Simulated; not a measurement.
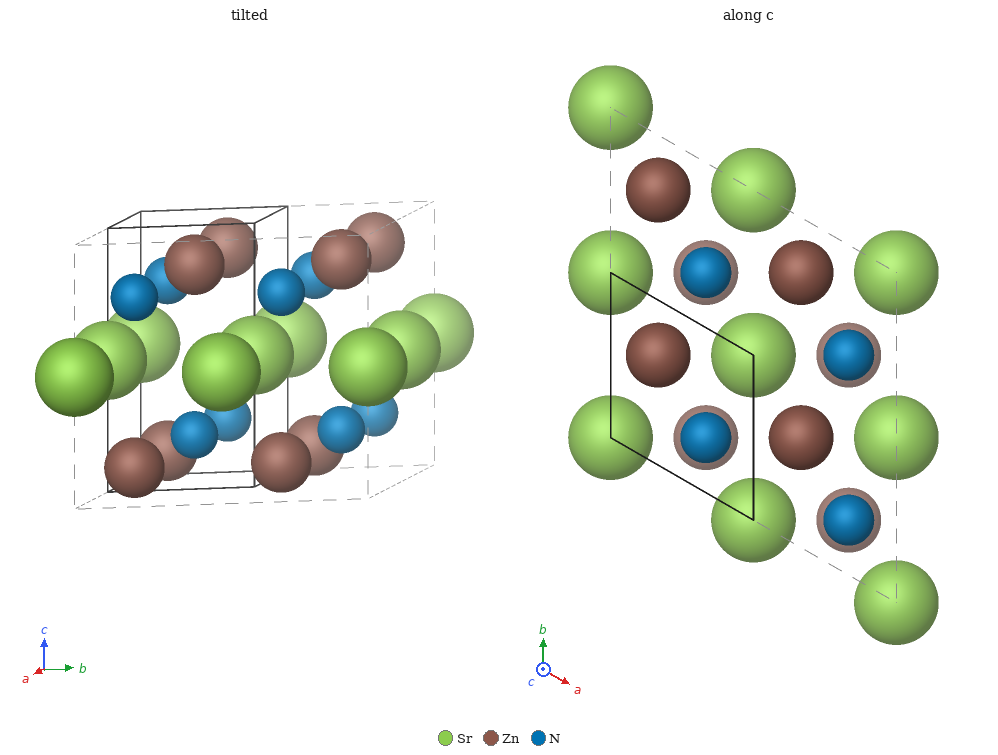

Drawn in the spheres-only manner and seen slightly off an axis and along the c axis. 2×2×1 cells are drawn; the solid outline is the simulation cell.

Input used:
```yaml
crystal:
  lattice:
    - [3.6447011639, 0.0, 0.0]
    - [-1.8223505819, 3.1564037971, 0.0]
    - [0.0, 0.0, 6.278829]
  atoms:
    - { symbol: Sr, position: [0.0, 0.0, 0.5] }
    - { symbol: Zn, position: [0.6666666667, 0.3333333333, 0.129112] }
    - { symbol: Zn, position: [0.3333333333, 0.6666666667, 0.870888] }
    - { symbol: "N", position: [0.6666666667, 0.3333333333, 0.774653] }
    - { symbol: "N", position: [0.3333333333, 0.6666666667, 0.225347] }
basis:
  ecutwfc: 420
kpoints:
  mp_grid: { grid: [12, 12, 6] }
hamiltonian:
  xc: pbe
scf:
  occupations: { method: gaussian, width: 0.05 }
output:
  forces: true
  stress: true
  eigenvalues: true
```

Level of theory: DFT PBE, scalar-relativistic, plane waves, PAW. Settings were plane waves up to 420 eV, 12×12×6 k-mesh, Gaussian smearing of 0.05 eV, no spin polarisation.

### Is the electronic structure metallic or gapped?

A semiconductor at this level, with a gap of 0.29 eV on the k-mesh (the true edges may lie between mesh points, so the gap can be somewhat smaller).

### Under what pressure is the structure?

The computed pressure is -4.5 GPa (stretched: it would shrink). The stress isn't hydrostatic: its largest component is 5.2 GPa in size.

Origin of the cell: a structure listed in the Materials Project. The cell was then strained or its atoms displaced on purpose. The program was used for an electronic-structure calculation on it.

At this level of theory the cell isn't at rest (stretched, at -4 GPa), so its distances can differ from those at equilibrium, the more so the softer the solid.

Timing: the PBE single point behind this (5 atoms in its input) needed 5.4 s of wall time on one thread (processor not recorded). The program was a development build.
